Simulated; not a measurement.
Consider this structure.

```cif
data_structure
_symmetry_space_group_name_H-M 'P 1'
_symmetry_Int_Tables_number 1
_cell_length_a 3.8920
_cell_length_b 3.8920
_cell_length_c 19.6340
_cell_angle_alpha 90.000
_cell_angle_beta 90.000
_cell_angle_gamma 120.000
_cell_volume 257.56
loop_
_atom_site_label
_atom_site_type_symbol
_atom_site_fract_x
_atom_site_fract_y
_atom_site_fract_z
_atom_site_occupancy
Ni1 Ni 0.00000 0.00000 0.00000 1
I1 I 0.00000 0.00000 0.25000 1
I2 I 0.66667 0.33333 0.08333 1
Ni2 Ni 0.66667 0.33333 0.33333 1
I3 I 0.66667 0.33333 0.58333 1
I4 I 0.33333 0.66667 0.41667 1
Ni3 Ni 0.33333 0.66667 0.66667 1
I5 I 0.33333 0.66667 0.91667 1
I6 I 0.00000 0.00000 0.75000 1
```

> Interpret the file: composition, symmetry and coordination.

Composition: NiI2. It belongs to space group R-3m (No. 166) and has a rhombohedral (trigonal R) lattice. This arrangement goes by the name cadmium chloride (CdCl₂) type. The cell comprises 3 formula units: 3 Ni, 6 I. Ni is coordinated by six I in an octahedral arrangement at 2.78 Å. Each I atom has three Ni in a trigonal pyramidal arrangement at 2.78 Å around it. The bonds build NiI2 layers parallel to (001).

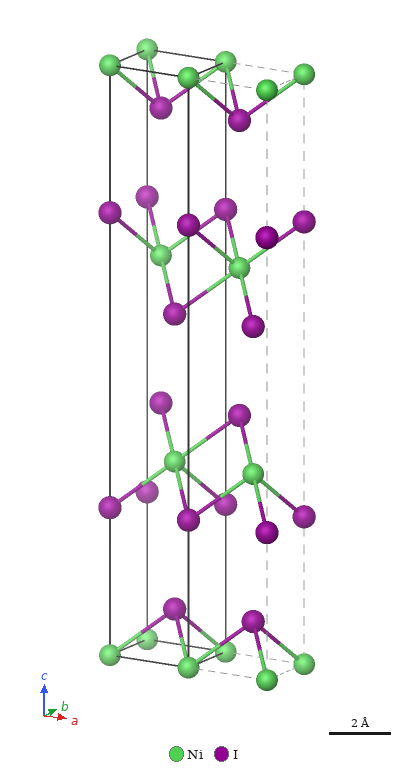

Ball-and-stick representation of a periodic structure, projected slightly off an axis. Solid lines give the conventional unit cell, repeated here 2×1×1 times. Colours: nickel green, iodine pink.

The cell started as a structure as deposited in the Crystallography Open Database. Earlier steps of the study may have refined or changed the cell and positions. The program was used for an electronic-structure calculation on it.

At this level of theory the cell isn't at rest (force components up to 0.8 eV/Å), so its distances can differ from those at equilibrium, the more so the softer the solid.

Run time: the run behind this (3 atoms in its input) took 2.2 min of wall time on 2 threads of Arm Neoverse V1, with a peak memory of 1.2 GiB. Command: `dft run input.yaml --threads 2 --pin off --max-ram 6144MiB --backend cpu --events-out ev --progress --plain --runs-dir out`. The host was shared, so the time is rough. The program was a development build.
